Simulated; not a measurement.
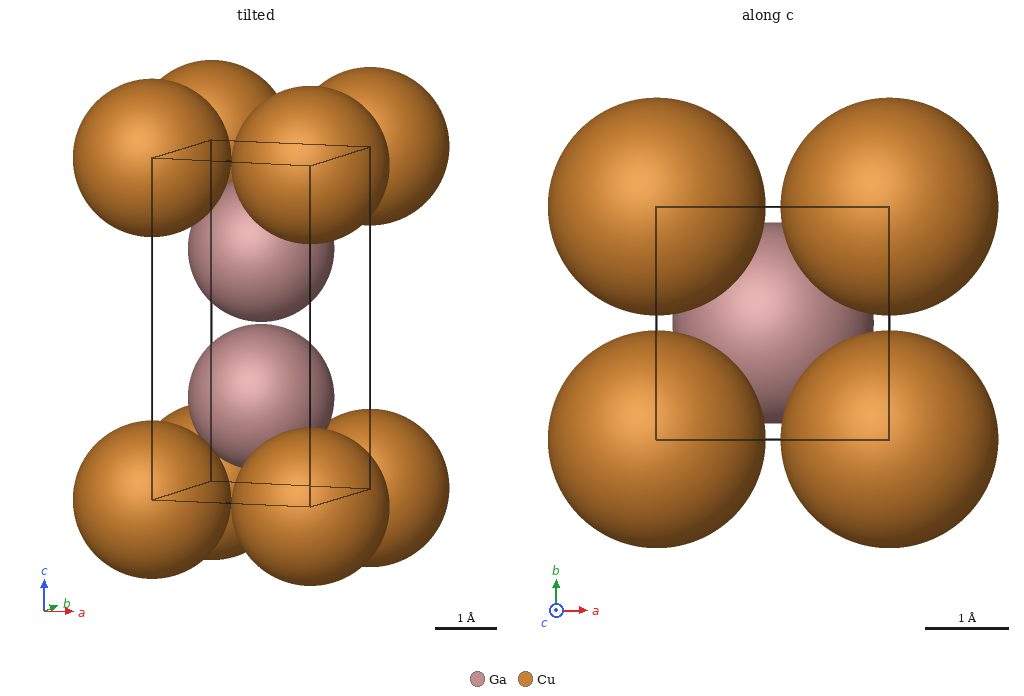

The figure gives a space-filling picture of the atoms, viewed slightly off an axis and along the c axis. One conventional unit cell is framed, with atoms on its boundary repeated. Cell: a = 2.82 Å, b = 2.82 Å, c = 5.73 Å, α = 90.00°, β = 90.00°, γ = 90.00°.

Origin of the cell: a structure as deposited in the Crystallography Open Database. Earlier steps of the study, as a rule a relaxation of our own, may have changed the cell and positions, so they can lie some per cent off the listed ones. The program was used for an electronic-structure calculation on it.

### What can be read from this drawing?

The stoichiometry is Ga$_{2}$Cu. The symmetry is that of P4/mmm (No. 123), on a primitive tetragonal lattice. Counting shared atoms by their share gives 2 Ga, 1 Cu, or 3 atoms.

All computed values are from DFT r2SCAN, scalar-relativistic, plane waves, PAW. Settings: a basis cut at 500 eV, 16×16×8 k-mesh, Gaussian smearing of 0.1 eV, no spin polarisation.

### Metal or not?

No gap: in this calculation bands cross the Fermi level.

### What net charge does each kind of atom have (Bader)?

Ga +0.12 e; Cu -0.24 e.

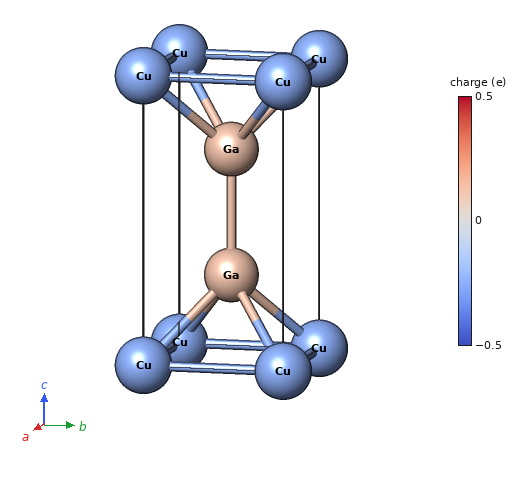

The atoms coloured by those charges. The run's cell of 3 atoms is drawn.

### Do the forces and the stress vanish for this geometry?

Yes. All forces vanish to within 0.01 eV/Å. The pressure is 0.0 GPa, close to zero.

Timing: the r2SCAN single point behind this (3 atoms in its input) took 2.1 min of wall time on one thread of Intel Xeon Platinum 8259CL (Skylake/Cascade Lake), with a peak memory of 0.97 GiB. Command: `dft run input.yaml --threads 1 --pin off --max-ram 2560MiB --backend cpu --events-out ev --progress --plain --runs-dir out`. The host was shared with other jobs. The program was a development build.
